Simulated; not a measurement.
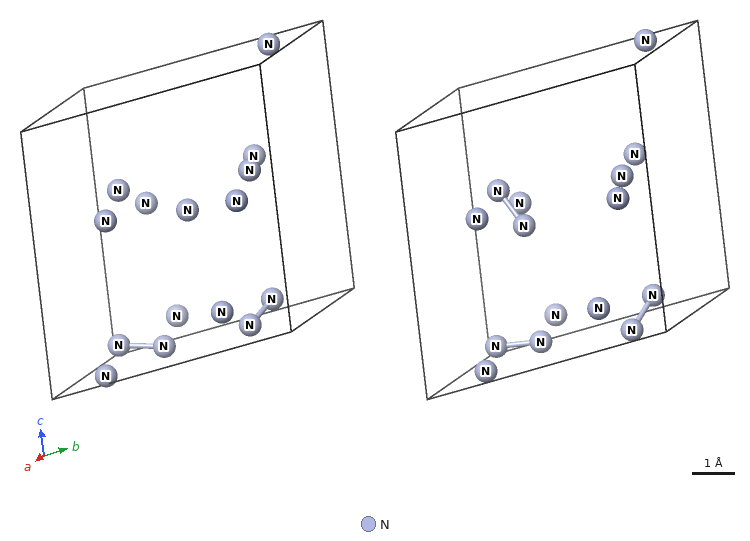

Two geometries of a defect cell of composition N (started half-way along a vacancy jump, in the symmetry of that start), drawn at one scale. One is the start of a relaxation, the other its converged end. Style: ball-and-stick. Shown: the cell of the calculation, reduced to other axes (origin shifted), slightly off an axis. Lengths and directions refer to the drawn axes.

Method: DFT PBE+D3(BJ), scalar-relativistic, plane waves, PAW. (plane-wave cutoff 420 eV; k-point mesh 4 × 4 × 4; occupations gaussian; smearing width 0.05 eV; no spin polarisation; atoms relaxed in a fixed cell; force threshold 0.02 eV/Å; at most 60 steps)

**Which of the two is the end point?**

The right one is the relaxed one. The energy falls by 10.617 eV per cell of the calculation in 22 accepted moves (31 points after the start). The largest force component goes from 6.6 to 0.0013 eV/Å. The line search rejected the trial steps at points 8, 11, 17, 22, 27 of the run, counted from 0. 4 steps only repeated the SCF at the same geometry. The forces were under the threshold at step 15 (counted from 0), but the run went on from there. An N atom moves most: 1.16 Å roughly along [1 −3 0]. The lattice vectors keep their values. Near-neighbour distances that change, for instance: N–N 2.016 → 1.102 Å. New near contacts form: N–N (2.02 → 1.10 Å).

Limits of the set-up: the cell has an odd number of electrons but was run without spin polarisation; the periodic images lie only 8.1 Å apart, so the values are limited by the cell's size.

Run time: the PBE+D3(BJ) relaxation behind this (15 atoms in its input) needed 7.1 min of wall time on 4 threads of Intel Xeon 6975P-C (Granite Rapids), with a peak memory of 1.3 GiB. The command was `dft run input.yaml --threads 4 --pin off --max-ram 9216MiB --backend cpu --events-out ev --progress --plain --runs-dir out`. The host was shared, so the time is rough. The program was a development build.
